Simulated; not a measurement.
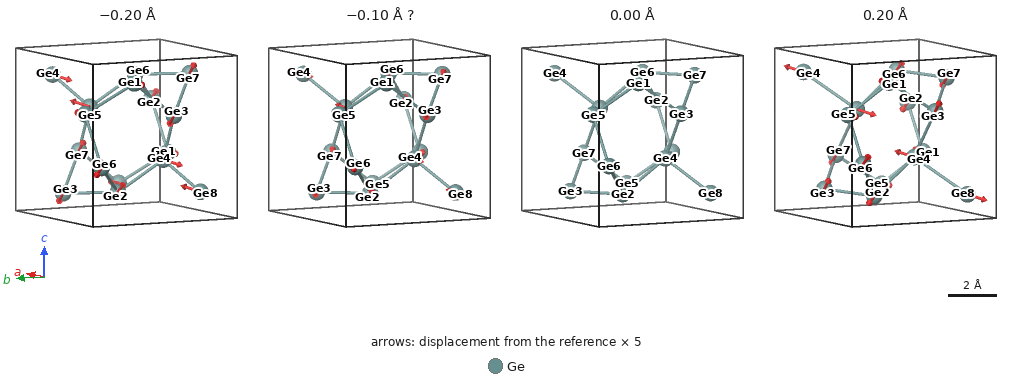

A crystal of Ge (Ia-3): a normal mode at the zone centre (one arbitrary combination within a set of 3 degenerate modes) is frozen in with the cell fixed, the amplitude being the largest displacement of an atom. The picture is a ball-and-stick view of the conventional cell (2 times the calculation's cell), seen from a free direction. Red arrows: displacements from the reference. Lengths and directions refer to the drawn axes.

Computed with an electronic-structure code, DFT PBEsol, scalar-relativistic, plane waves, PAW. Set-up: plane-wave cutoff 420 eV; k-point mesh 8 × 8 × 8; occupations gaussian; smearing width 0.15 eV; no spin polarisation. Energies (free energies at the smearing named) are counted from the relaxed crystal.

| largest displacement (Å) | E − E(ref) (meV/cell) |
| --- | --- |
| −0.200 | 1789 |
| −0.150 | 965 |
| −0.100 | ? |
| −0.050 | 100 |
| 0.000 | 0 |
| 0.050 | 93 |
| 0.100 | 361 |
| 0.150 | 787 |
| 0.175 | 1055 |
| 0.200 | 1358 |

One row is withheld. What is its energy?

Answer. A straight line between the two neighbours gives 533 meV/cell. A cubic through the four nearest rows (−0.200, −0.150, −0.050, 0.000) gives, with Lagrange weights, (−0.1667)(1789) + (0.6667)(965) + (0.6667)(100) + (−0.1667)(0) = 412 meV/cell. The calculation gives 413 meV/cell, so the cubic is 1 meV/cell too low and the straight line 120 meV/cell too high, as the curve bends upwards here.

The whole profile:

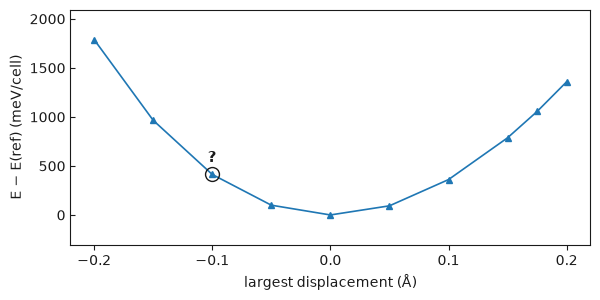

Wall-clock times, where recorded: PBEsol single point (10 runs, 8 atoms), 11 to 32 s each; PBEsol phonon run, 69 s. They ran on 2 threads of AMD EPYC 9R45 (Zen 5) or Arm Neoverse V2. Launch command: `dft run input.yaml --threads 2 --pin off --max-ram 5120MiB --backend cpu --events-out ev --progress --plain --runs-dir out`. Each time covers all that its run computed. The hosts were shared, so the times are rough. The program was a development build.
